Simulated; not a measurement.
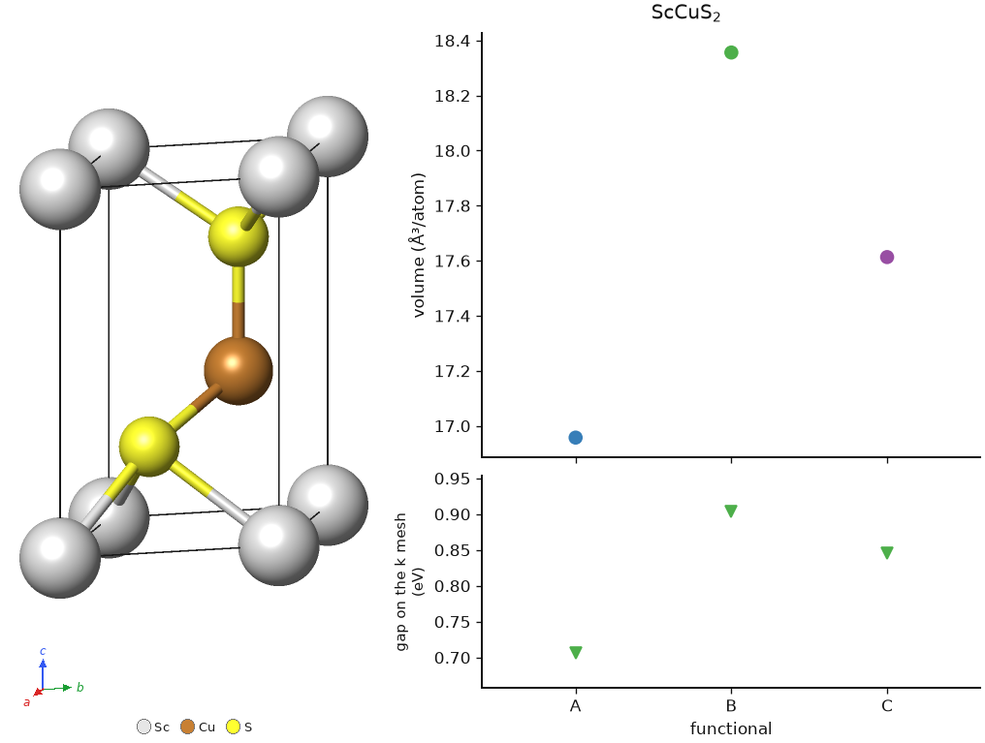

The picture above shows the volume by functional, with the gap on the k mesh below, for ScCuS₂, space group P3m1 (No. 156). The labels are replaced by letters. In alphabetical order the cases are: LDA; PBE; PBE+D3(BJ). The conventional cell is drawn beside the plot.

The cell holds 4 atoms.

Method: volume and cell lengths of one structure relaxed by several density functionals; plane waves with PAW datasets, Γ-centred k mesh. All runs: no spin polarisation.

| setting | value |
| --- | --- |
| occupations | Gaussian |
| smearing width | 0.02 eV |

The space group named is that of the starting cell.

Which letter stands for which functional?

Answer. A: LDA (17.0 Å³/atom); B: PBE (18.4 Å³/atom); C: PBE+D3(BJ) (17.6 Å³/atom).

Note: odd k mesh can miss points on the zone edge.

Timing: 3 of the runs behind this (inputs of 4 atoms) needed 1.7 to 2.2 min of wall time each, on one thread of Arm Neoverse V1. The hosts were shared, and the program was a development build.
